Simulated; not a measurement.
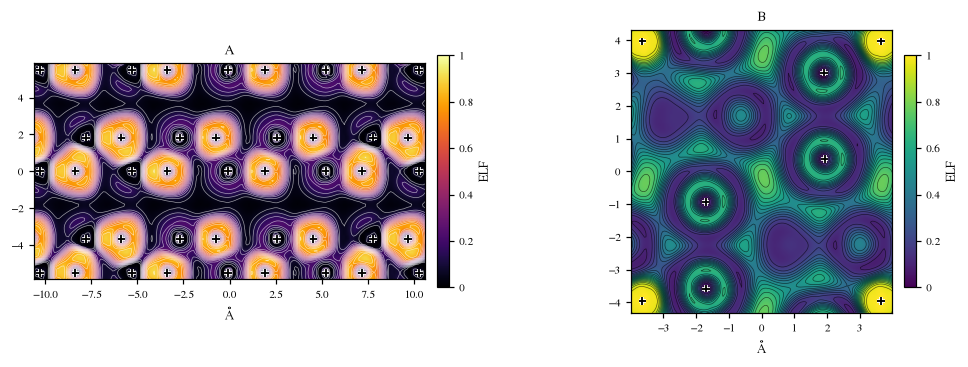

The electron localisation function of 2 systems, each on a plane through atoms (crosses mark nuclei in the plane).

Level of theory: DFT PBE, scalar-relativistic, plane waves, PAW.

System 1: AlGaN2, the (110) plane of the conventional cell. Space group P3m1.

```
CELL_PARAMETERS angstrom
3.17414 0.00000 0.00000
-1.58707 2.74889 0.00000
0.00000 0.00000 20.53569
ATOMIC_POSITIONS crystal
Al 0.33333 0.66667 0.25181
Al 0.66667 0.33333 0.13024
N 0.33333 0.66667 0.10216
N 0.66667 0.33333 0.22324
Al 0.33333 0.66667 0.49473
Al 0.66667 0.33333 0.37332
N 0.33333 0.66667 0.34475
N 0.66667 0.33333 0.46625
Ga 0.33333 0.66667 0.74850
Ga 0.66667 0.33333 0.62017
N 0.33333 0.66667 0.58772
N 0.66667 0.33333 0.71657
Ga 0.33333 0.66667 0.00542
Ga 0.66667 0.33333 0.87688
N 0.33333 0.66667 0.84494
N 0.66667 0.33333 0.97332
```

System 2: Ti18H (cell with a defect), the (101) plane of the calculation cell. Computed without spin polarisation.

**Which map belongs to which system?**

Panel A is system 1, AlGaN2: the plane holds Al, N and Ga. Al–N (1.91 Å): the ELF peaks at about 0.90 between the atoms; a polar covalent bond. Panel B is system 2, Ti18H: the plane holds Ti and H. Ti–H (1.99 Å): the ELF climbs to about 1 towards the hydrogen.

Wall times: PBE cell relaxation (16 atoms), 1.9 min on 2 threads of Intel Xeon Platinum 8175M (Skylake/Cascade Lake); PBE relaxation (19 atoms), 4.5 min on 4 threads of Arm Neoverse V2. Each time covers all that its run computed. The hosts were shared with other jobs. The program was a development build.
